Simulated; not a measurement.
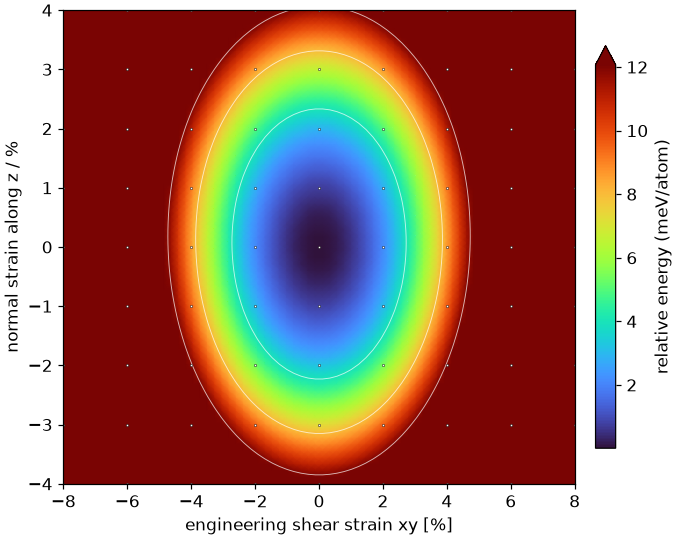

Ge (Fd-3m, No. 227; 2 atoms in the cell). The energy is mapped over two homogeneous strains (x, y and z along the cube axes). First axis: engineering shear strain xy. Second axis: normal strain along z. Nothing is relaxed (fractional coordinates fixed). Grid: 9 × 9 points; 45 points were computed and 36 follow by symmetry. Points are written as (first, second). Energies are in meV/atom, from the lowest grid point. 4 points of the grid have a gap on the k-mesh. Level of theory: DFT PBE, scalar-relativistic, plane waves, PAW. Settings: cutoff 420 eV, k-mesh 14×14×14, gaussian smearing 0.15 eV, no spin polarisation.

The picture shows a smooth colour map with a few white contour lines, dots at the grid points, one colour for all values above the top of the scale. Between grid points the surface is interpolated.

Q: Where is the minimum, and how stiff is the crystal against these two strains (in GPa)?

A: The interpolated minimum is at 0.0 % and 0.0 %. Divided by the cell volume of 47.8 Å³, the second derivatives of the energy there are about 72 GPa along the first strain and 103 GPa along the second, with a cross term of about 0 GPa (clamped ions). Round the minimum the two coordinates are nearly uncoupled.

Run time: the run behind this (2 atoms in its input) needed 7.3 min (wall time) on one thread of Intel Xeon 6975P-C (Granite Rapids). Command: `dft run input.yaml --threads 1 --pin off --max-ram 2048MiB --backend cpu --events-out ev --progress --plain --runs-dir out`. The host was shared, and the program was a development build.
